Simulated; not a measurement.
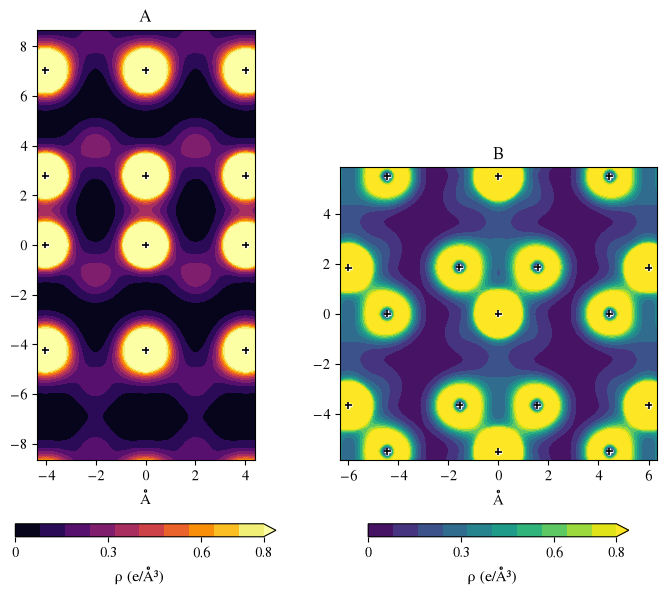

The valence electron density of 2 systems, each on a plane through atoms (crosses mark nuclei in the plane).

Computed with an electronic-structure code, DFT PBE+D3(BJ), scalar-relativistic, plane waves, PAW.

System 1: InSe, the (100) plane of the conventional cell. Space group P-6m2; a structure from a database of computed crystals, not necessarily the ambient phase.

```
CELL_PARAMETERS angstrom
4.03560 0.00000 0.00000
-2.01780 3.49493 0.00000
0.00000 0.00000 16.62236
ATOMIC_POSITIONS crystal
In 0.00000 0.00000 0.58402
In 0.00000 0.00000 0.41598
In 0.33333 0.66667 0.91598
In 0.33333 0.66667 0.08402
Se 0.66667 0.33333 0.83866
Se 0.66667 0.33333 0.16134
Se 0.33333 0.66667 0.66126
Se 0.33333 0.66667 0.33874
```

System 2: NbW$_{7}$S$_{16}$, the (110) plane of the conventional cell. Space group P-6m2; a generated structure, not necessarily the stable one; computed without spin polarisation.

```
Nb W S
1.0
     6.35302    0.00000    0.00000
    -3.17651    5.50188    0.00000
     0.00000    0.00000   12.00829
Nb W S
1 7 16
Direct
  0.00000 0.00000 0.00000
  0.00170 0.50085 0.00000
  0.49915 0.99830 0.00000
  0.49915 0.50085 0.00000
  0.16668 0.83332 0.50000
  0.16668 0.33337 0.50000
  0.66663 0.83332 0.50000
  0.66667 0.33333 0.50000
  0.00000 0.00000 0.36970
  0.00006 0.50003 0.36969
  0.49997 0.99994 0.36969
  0.49997 0.50003 0.36969
  0.16904 0.83096 0.86875
  0.16904 0.33807 0.86875
  0.66193 0.83096 0.86875
  0.66667 0.33333 0.87085
  0.00000 0.00000 0.63030
  0.00006 0.50003 0.63031
  0.49997 0.99994 0.63031
  0.49997 0.50003 0.63031
  0.16904 0.83096 0.13125
  0.16904 0.33807 0.13125
  0.66193 0.83096 0.13125
  0.66667 0.33333 0.12915
```

### Which map belongs to which system?

Panel A is system 1, InSe: the plane holds In and Se. In–In (2.79 Å): ρ is about 0.34 e/Å³ halfway. Panel B is system 2, NbW$_{7}$S$_{16}$: the plane holds Nb, W and S. W–S (2.41 Å): ρ at the midpoint is about 0.63 e/Å³.

Wall time of the runs: PBE+D3(BJ) single point (8 atoms), 1.8 min on 4 threads of Intel Xeon at 2.7 GHz; PBE+D3(BJ) cell relaxation (24 atoms), 4.5 min on 4 threads of Intel Xeon Platinum 8375C (Ice Lake). Launch command: `dft run input.yaml --threads 4 --pin off --max-ram 10240MiB --backend cpu --events-out ev --progress --plain --runs-dir out`. This isn't a like-for-like benchmark. The hosts were shared, so the times are rough. The program was a development build.
